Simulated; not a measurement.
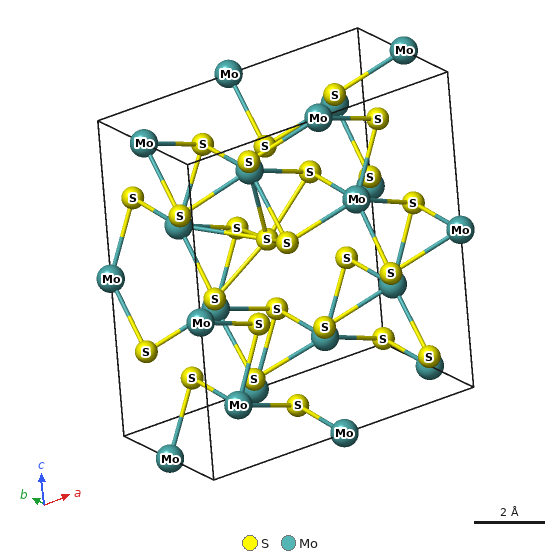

Shown here is a ball-and-stick view of the crystal, taken slightly off an axis. The wireframe shows the supercell. The host is MoS2, in a cell of 36 sites, and the cell is neutral.

### How does this supercell depart from the perfect host?

Sulfur on a molybdenum site (an antisite). It is bonded to four S and two Mo (about 2.3 Å to S, 2.6 Å to Mo). Some metal-metal contacts may not be counted.

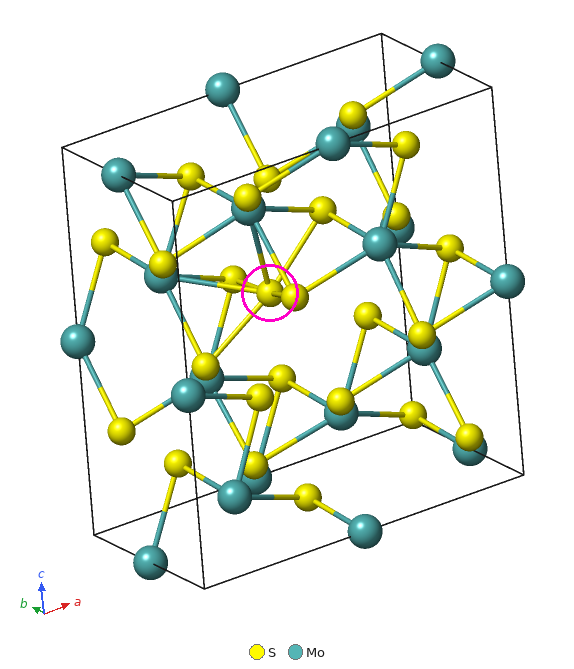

The same cell with a ring at the defect's site.

The atoms were relaxed in the host's cell with DFT PBE+D3(BJ), scalar-relativistic, plane waves, PAW.

The PBE+D3(BJ) relaxation behind this (36 atoms in its input) took 8.9 min of wall time on 4 threads of Intel Xeon at 2.5 GHz (Skylake/Cascade Lake), with a peak memory of 2.5 GiB. The machine was shared, and the program was a development build.
